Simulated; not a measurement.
This input was run:

```
crystal:
  lattice:
    - [0.0, 2.831, 2.831]
    - [2.831, 0.0, 2.831]
    - [2.831, 2.831, 0.0]
  atoms:
    - { symbol: "Y", position: [0.5, 0.5, 0.5] }
    - { symbol: P, position: [0.0, 0.0, 0.0] }
kpoints:
  mp_grid: { grid: [11, 11, 11] }
  band_path:
    path:
      - [0.0, 0.0, 0.0]
      - [0.5, 0.0, 0.5]
      - [0.625, 0.25, 0.625]
      - [0.375, 0.375, 0.75]
      - [0.0, 0.0, 0.0]
      - [0.5, 0.5, 0.5]
      - [0.5, 0.25, 0.75]
      - [0.5, 0.0, 0.5]
    npoints: 8
scf:
  occupations: { method: fermi_dirac, width: 0.05 }
hamiltonian:
  xc: pbe
  pseudopotentials: { kind: paw }
output:
  forces: true
  stress: true
  eigenvalues: true
  efg: { contact_densities: true }
  populations: true
  bader: true
  dos: { projected: true, de: 0.2, e_range: [-14, 8] }
```

Predict the main features of the band structure and density of states. The path is Γ–X–U–K–Γ–L–W–X.

A metal: 4 bands cross the Fermi level along this path. Bands cross the Fermi level on Γ–X, X–U, K–Γ, Γ–L and W–X, and not on U–K and L–W. The density of states at the Fermi level is about 0.17 per eV and cell (mean within 0.25 eV), or 0.085 per atom. By projected weight, the states within 0.3 eV of the Fermi level are Y (50 %) and P (50 %).

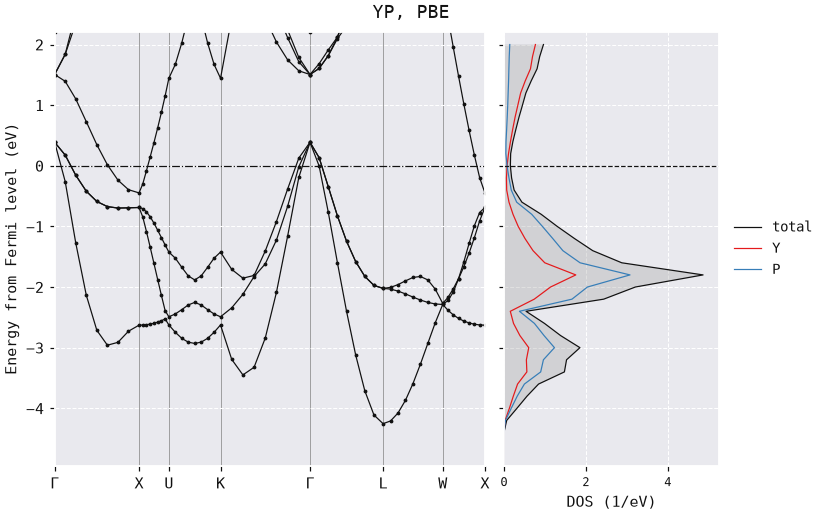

Band structure and density of states. Energies are counted from the Fermi level. The path runs straight from each named point to the next. The partial curves are projected on Löwdin-orthogonalised atomic shells.

Figure made from data computed with an electronic-structure code.

Cost: the run behind this (2 atoms in its input) took 51 s of wall time on one thread (processor not recorded). The program was a development build.
